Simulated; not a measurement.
# Ir: a changed input and its effect

System: Ir (C2/m, 2 atoms in the cell).
Method of run 1: DFT LDA, scalar-relativistic, plane waves, PAW, PAW set soft_1, no spin polarisation.

The structure derives from an entry of the Crystallography Open Database. Text and figures count atoms from 1; the logs count them from 0 in places.

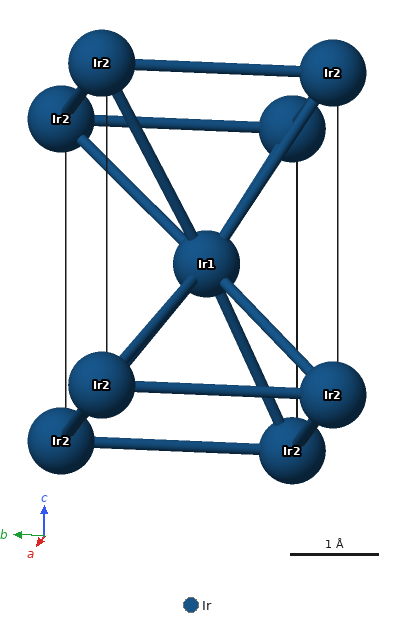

The input geometry (ball-and-stick view of the cell of the calculation, seen at an oblique angle; atoms are numbered from 1 in the order of the input). An atom can appear more than once, as a periodic image.

## Input file, run 1
```yaml
crystal:
  lattice:
    - [0.0, -1.9054060557, -1.9054060557]
    - [0.0, 1.9054060557, -1.9054060557]
    - [3.8108121114, 0.0, 0.0]
  atoms:
    - { symbol: Ir, position: [0.5251914808, 0.4748085192, 0.4943843991] }
    - { symbol: Ir, position: [-0.0251914808, 0.0251914808, 0.0056156009] }
basis:
  ecutwfc: 420
kpoints:
  mp_grid: { grid: [16, 16, 12] }
hamiltonian:
  xc: lda
  pseudopotentials: { kind: paw, paw: { folder: soft_1 } }
scf:
  occupations: { method: gaussian, width: 0.15 }
output:
  forces: true
  stress: true
  eigenvalues: true
```

Launched with:
```bash
dft run input.yaml --threads 2 --pin off --max-ram 4096MiB --backend cpu --events-out ev --progress --plain --runs-dir out
```

Hardware: 2 threads of Arm Neoverse N1, 98 GiB of memory available, shared host.

## Output, shortened to warnings, some set-up lines, iterations and results (run 1)
```
Warning: [file] the record states the generating functional pbe (its physics header spells it `PBE`), which answers neither for hamiltonian.xc's functional nor for the lda family's — results may be inconsistent (PPs are generated against a specific XC)
Basis set: ecut = 420 eV, 537 PW (Γ)
Symmetry: 4 space group operations
k-points: 826 of 3072
Initial density: superposition of atomic densities (chi_scale 0.1, normalization cell)
[...]
SCF iter   1: F=—  HF=-23329.146813 eV  |F-HF|=—  |Δ(HF+E_count)|=         —  Δρ=5.12e-2  dr2=5.18e-1  ethr=3.10e-3  ⟨swp⟩=4.6  Hψ=67931  notcnv=0
SCF iter   2: F=—  HF=-23329.008694 eV  |F-HF|=—  |Δ(HF+E_count)|=   1.38e-1  Δρ=2.87e-2  dr2=1.63e-1  ethr=1.52e-3  ⟨swp⟩=2.0  Hψ=26693  notcnv=0  defer=55
SCF iter   3: F=—  HF=-23328.948386 eV  |F-HF|=—  |Δ(HF+E_count)|=   6.03e-2  Δρ=1.83e-3  dr2=7.89e-4  ethr=4.80e-4  ⟨swp⟩=2.0  Hψ=27587  notcnv=0  defer=55
SCF iter   4: F=—  HF=-23328.948705 eV  |F-HF|=—  |Δ(HF+E_count)|=   3.19e-4  Δρ=1.20e-3  dr2=9.95e-4  ethr=2.32e-6  ⟨swp⟩=2.0  Hψ=30085  notcnv=0  defer=55
SCF iter   5: F=—  HF=-23328.948389 eV  |F-HF|=—  |Δ(HF+E_count)|=   3.16e-4  Δρ=1.56e-4  dr2=1.24e-5  ethr=2.32e-6  ⟨swp⟩=2.0  Hψ=24745  notcnv=0  defer=55
SCF iter   6: F=—  HF=-23328.948387 eV  |F-HF|=—  |Δ(HF+E_count)|=   2.76e-6  Δρ=4.16e-5  dr2=1.23e-7  ethr=3.65e-8  ⟨swp⟩=2.0  Hψ=24993  notcnv=0  defer=57
SCF iter   7: F=-23328.948387 eV  HF=-23328.948387 eV  |F-HF|=3.11e-9  |Δ(HF+E_count)|=   2.47e-8  Δρ=1.09e-5  dr2=9.27e-9  ethr=2.94e-10  ⟨swp⟩=5.5  Hψ=73766  notcnv=0
SCF 1 converged in 7 iterations: F = -23328.948387 eV  dr2 = 9.27e-9
SCF converged after 7 iterations
Free energy (F): -23328.948387 eV
Harris-Foulkes:  -23328.948387 eV  (|F-HF|=3.11e-9)
Internal energy: -23328.926518 eV  (E = F + TS)
E sigma→0 (E₀):  -23328.937452 eV
Entropy (-TS):   -0.021868 eV (-10.934 meV/atom)
Fermi energy:    26.188597 eV
--- Per-component energies (eV) ---
  E_band       = -157.477134
  E_kinetic    = 1084.156218
  E_local      = -2172.458891  (includes V_loc(G=0)·N_el)
  E_nonlocal   = 394.193146
  E_hartree    = 812.649350
  E_xc         = -459.803800
  E_vxc        = -515.337666  (∫ρ·V_xc dr)
  E_paw        = -17988.497018  (= ΣΔE_a)
  E_vpaw       = -573.325622  (= ΣTr[D̂ρ^β])
  E_aug_tail   = 0.000676  (compensation charges beyond the density's cutoff)
  E_ewald      = -4999.989566
  E_core_change = 0.823366  (= ΣΔE_core)
  E_smearing   = -0.021868  (= −TS)
  E_closure    = 0.000000  (closes the sum)
  Σ components = -23328.948387   (vs F -23328.948387, Δ=0.00e0)
--- Forces (eV/Å), atoms counted from 1 ---
  atom   1  Ir     0.63758691     1.60907542     0.00000000
  atom   2  Ir    -0.63758691    -1.60907542     0.00000000
  max |Σ_I F_I| component: 2.22e-16 eV/Å
--- Stress (GPa, compression-positive) ---
        7.161972       3.084495       0.000000
        3.084495       7.132383       0.000000
        0.000000       0.000000      -1.395800
  P = ⅓ Tr σ = 4.2995 GPa (42.995 kbar)
```

For run 2 the input was changed thus:
```diff
-basis:
-  ecutwfc: 420
+  dispersion: d4
```

Predict how the results change.

The total energies belong to different models, so their difference says nothing on which is more stable or more accurate. The pressure goes from 4.30 to −5.53 GPa. The number of SCF iterations is the same.

## Output, shortened to warnings, some set-up lines, iterations and results (run 2)
```
Warning: [file] the record states the generating functional pbe (its physics header spells it `PBE`), which answers neither for hamiltonian.xc's functional nor for the lda family's — results may be inconsistent (PPs are generated against a specific XC)
Warning: the engine holds no damping parameters fitted to this dispersion correction and functional, so the run takes those fitted to pbe (hamiltonian.dispersion, under Limitations)
Basis set: ecut = 420 eV, 537 PW (Γ)
Symmetry: 4 space group operations
k-points: 826 of 3072
Initial density: superposition of atomic densities (chi_scale 0.1, normalization cell)
[...]
SCF iter   1: F=—  HF=-23331.031646 eV  |F-HF|=—  |Δ(HF+E_count)|=         —  Δρ=5.12e-2  dr2=5.18e-1  ethr=3.10e-3  ⟨swp⟩=4.6  Hψ=67931  notcnv=0
SCF iter   2: F=—  HF=-23330.893526 eV  |F-HF|=—  |Δ(HF+E_count)|=   1.38e-1  Δρ=2.87e-2  dr2=1.63e-1  ethr=1.52e-3  ⟨swp⟩=2.0  Hψ=26693  notcnv=0  defer=55
SCF iter   3: F=—  HF=-23330.833219 eV  |F-HF|=—  |Δ(HF+E_count)|=   6.03e-2  Δρ=1.83e-3  dr2=7.89e-4  ethr=4.80e-4  ⟨swp⟩=2.0  Hψ=27587  notcnv=0  defer=55
SCF iter   4: F=—  HF=-23330.833537 eV  |F-HF|=—  |Δ(HF+E_count)|=   3.19e-4  Δρ=1.20e-3  dr2=9.95e-4  ethr=2.32e-6  ⟨swp⟩=2.0  Hψ=30085  notcnv=0  defer=55
SCF iter   5: F=—  HF=-23330.833222 eV  |F-HF|=—  |Δ(HF+E_count)|=   3.16e-4  Δρ=1.56e-4  dr2=1.24e-5  ethr=2.32e-6  ⟨swp⟩=2.0  Hψ=24745  notcnv=0  defer=55
SCF iter   6: F=—  HF=-23330.833219 eV  |F-HF|=—  |Δ(HF+E_count)|=   2.76e-6  Δρ=4.16e-5  dr2=1.23e-7  ethr=3.65e-8  ⟨swp⟩=2.0  Hψ=24993  notcnv=0  defer=57
SCF iter   7: F=-23330.833219 eV  HF=-23330.833219 eV  |F-HF|=3.11e-9  |Δ(HF+E_count)|=   2.47e-8  Δρ=1.09e-5  dr2=9.27e-9  ethr=2.94e-10  ⟨swp⟩=5.5  Hψ=73766  notcnv=0
SCF 1 converged in 7 iterations: F = -23330.833219 eV  dr2 = 9.27e-9
SCF converged after 7 iterations
Free energy (F): -23330.833219 eV
Harris-Foulkes:  -23330.833219 eV  (|F-HF|=3.11e-9)
Internal energy: -23330.811351 eV  (E = F + TS)
E sigma→0 (E₀):  -23330.822285 eV
Entropy (-TS):   -0.021868 eV (-10.934 meV/atom)
Fermi energy:    26.188597 eV
--- Per-component energies (eV) ---
  E_band       = -157.477134
  E_kinetic    = 1084.156218
  E_local      = -2172.458891  (includes V_loc(G=0)·N_el)
  E_nonlocal   = 394.193146
  E_hartree    = 812.649350
  E_xc         = -459.803800
  E_vxc        = -515.337666  (∫ρ·V_xc dr)
  E_paw        = -17988.497018  (= ΣΔE_a)
  E_vpaw       = -573.325622  (= ΣTr[D̂ρ^β])
  E_aug_tail   = 0.000676  (compensation charges beyond the density's cutoff)
  E_ewald      = -4999.989566
  E_disp       = -1.884833  (pairwise vdW)
  E_core_change = 0.823366  (= ΣΔE_core)
  E_smearing   = -0.021868  (= −TS)
  E_closure    = 0.000000  (closes the sum)
  Σ components = -23330.833219   (vs F -23330.833219, Δ=0.00e0)
--- Forces (eV/Å), atoms counted from 1 ---
  atom   1  Ir     0.63693939     1.60575966     0.00000000
  atom   2  Ir    -0.63693939    -1.60575966     0.00000000
  max |Σ_I F_I| component: 2.22e-16 eV/Å
--- Stress (GPa, compression-positive) ---
       -2.675790       3.087666       0.000000
        3.087666      -2.684649       0.000000
        0.000000       0.000000     -11.221582
  P = ⅓ Tr σ = -5.5273 GPa (-55.273 kbar)
```

## The two runs side by side

| quantity | run 1 | run 2 |
| --- | --- | --- |
| outcome | converged | converged |
| free energy per atom (eV) | −11664.4742 | −11665.4166 |
| energy per atom, smearing taken to zero (eV) | −11664.4687 | −11665.4111 |
| gap on the mesh (eV) | 0.00 | 0.00 |
| pressure (GPa) | 4.30 | −5.53 |
| largest force (eV/Å) | 1.731 | 1.727 |
| SCF iterations | 7 | 7 |
| irreducible k-points | 826 | 826 |
| plane waves at Γ | 537 | 537 |
| wall time (shared host) | 21 s | 22 s |

For both runs: Spin–orbit coupling is left out, which matters for Ir. For run 1: Warnings: the PAW datasets were made with another functional. For run 2: Warnings: the PAW datasets were made with another functional; the dispersion correction has no parameters fitted for this combination and takes those fitted for PBE.
